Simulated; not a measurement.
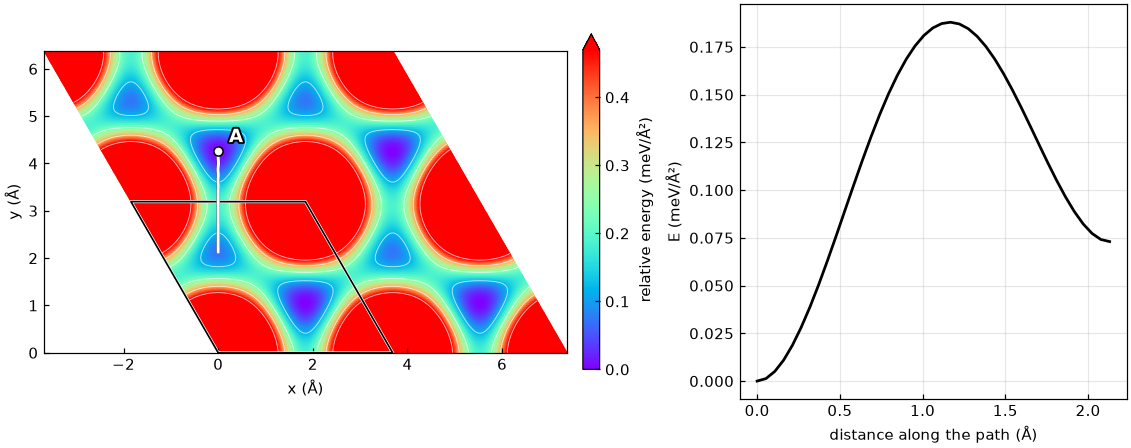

A bilayer of two YCl sheets (8 atoms in the cell). 
- The upper layer of a bilayer is slid over the lower one; relaxed at each slide: nothing; the origin of the map has Cl5 above Cl4; the distance between the facing planes is held at 3.56 Å.
- Places are given modulo a cell vector. The map is drawn in real space over the plane of the slide.
- Grid: 6 × 6 points; 10 points were computed and 26 follow by symmetry.
- Energies: meV/Å², counted from the lowest grid point.
- At a held distance the lowest stacking need not be the one that binds best once the distance relaxes.
- Theory: DFT PBE+D3(BJ), scalar-relativistic, plane waves, PAW. Settings: cutoff 420 eV, k-mesh 9×9×1, gaussian smearing 0.1 eV, no spin polarisation.

In the figure: a smooth colour map with a few white contour lines, a line along the lowest path, the outline of one cell of the 2 × 2 shown, one colour for all values above the top of the scale, the energy along the path at the right, the start A. Between grid points the surface is interpolated.

Q: Describe the path and its barrier.

A: The easiest path leads from the well at (4/6, 2/6) of the cell vectors to the well at (2/6, 4/6) of the cell vectors, about 0.073 meV/Å² higher. Its highest point lies about 0.19 meV/Å² above the bottom of the first well on the interpolated surface, at about (0.48, 0.97) of the cell vectors. Seen from the upper well the barrier is about 0.11 meV/Å². This is the barrier on the constrained surface; relaxing the other coordinates would change it.

The run behind this (8 atoms in its input) took 7 min of wall time on one thread of Arm Neoverse V1. Launch command: `dft run input.yaml --threads 1 --pin off --max-ram 3072MiB --backend cpu --events-out ev --progress --plain --runs-dir out`. The host was shared, and the program was a development build.
